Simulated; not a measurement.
Cr2B

Space group I4/mcm; the calculation finds a residual pressure of about −8 GPa at this fixed cell; spin-polarised.

Input

```
crystal:
  lattice:
    - [-2.5925, 2.5925, 2.158]
    - [2.5925, -2.5925, 2.158]
    - [2.5925, 2.5925, -2.158]
  atoms:
    - { symbol: Cr, position: [0.667, 0.167, 0.834], spin: 3.0 }
    - { symbol: Cr, position: [0.167, 0.333, 0.5], spin: 3.0 }
    - { symbol: Cr, position: [0.333, 0.833, 0.166], spin: 3.0 }
    - { symbol: Cr, position: [0.833, 0.667, 0.5], spin: 3.0 }
    - { symbol: B, position: [0.25, 0.25, 0.0] }
    - { symbol: B, position: [0.75, 0.75, 0.0] }
magnetization:
  spin_polarized: true
basis:
  ecutwfc: 420
  fft_grid_basis: typed
kpoints:
  mp_grid: { grid: [10, 10, 10] }
hamiltonian:
  xc: pbe
  pseudopotentials: { kind: paw }
scf:
  occupations: { method: gaussian, width: 0.05 }
output:
  forces: true
  stress: true
  eigenvalues: true
  bader: true
  write_density: true
  volumetric_format: npy
  populations: true
  elf: true
```

Launched as:

```sh
dft run input.yaml --threads 2 --pin off --max-ram 4096MiB --backend cpu --events-out ev --progress --plain --runs-dir out
```

The picture shows the conventional cell (a = 5.18 Å, b = 5.18 Å, c = 4.32 Å, α = 90.00°, β = 90.00°, γ = 90.00°).

Computed with an electronic-structure code, DFT PBE, scalar-relativistic, plane waves, PAW.

### What will a map of ρ − Σ ρ(atoms) show?

B–Cr (2.21 Å): Δρ is +0.03 e/Å³ at the midpoint (close to a masked core, so read it with care). Cr–Cr (2.45 Å): Δρ is +0.12 e/Å³ at the midpoint, where it peaks: a build-up of bond charge. Over the whole cell, outside the masked cores, the largest gain, 0.12 e/Å³, lies 1.2 Å from a chromium nucleus, and the largest loss lies at the edge of the masked core of Cr. The rearranged charge, half the integral of |Δρ|, is about 0.32 e an atom. Bader charges: Cr +0.51 and B −1.03 e. Among metals such charges hang on how the charge between the atoms is shared out.

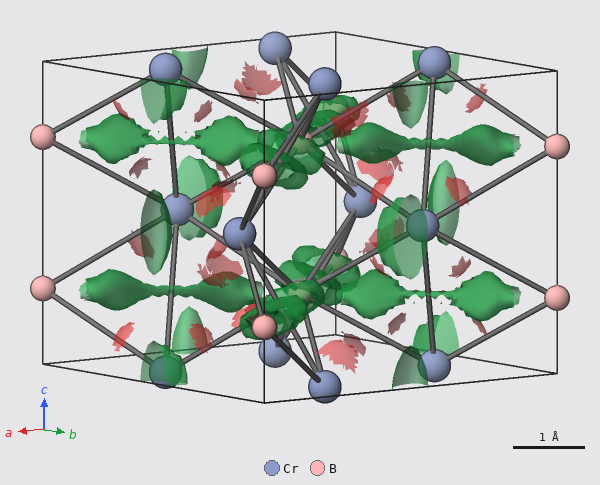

Computed deformation density: green surfaces at +0.08 and red ones at −0.08 e/Å³, in the conventional cell seen at an oblique angle (the regions close to the nuclei are left out).

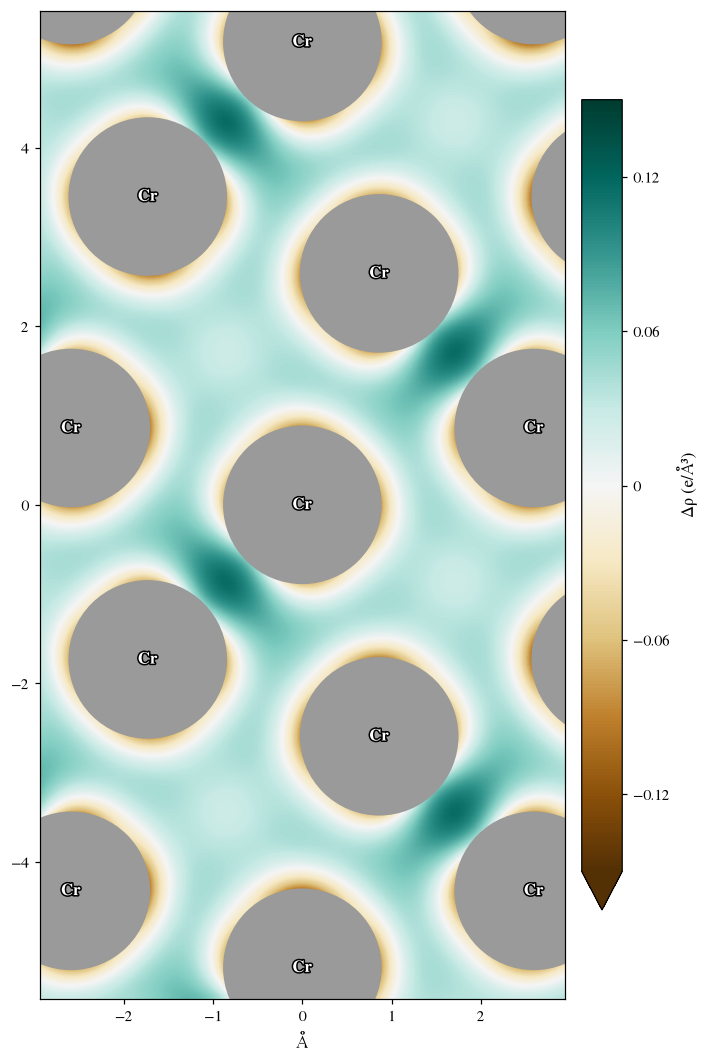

Computed deformation density: a map on the (001) plane of the conventional cell, with grey discs over the atomic cores.

Cores are masked to 0.9 Å (Cr) and 0.7 Å (B).

In a PAW calculation such maps are meaningful between the atoms, not at the nuclei.

The run took 87 s on 2 threads of Arm Neoverse N1, with other jobs on the host, peak memory 0.67 GiB.
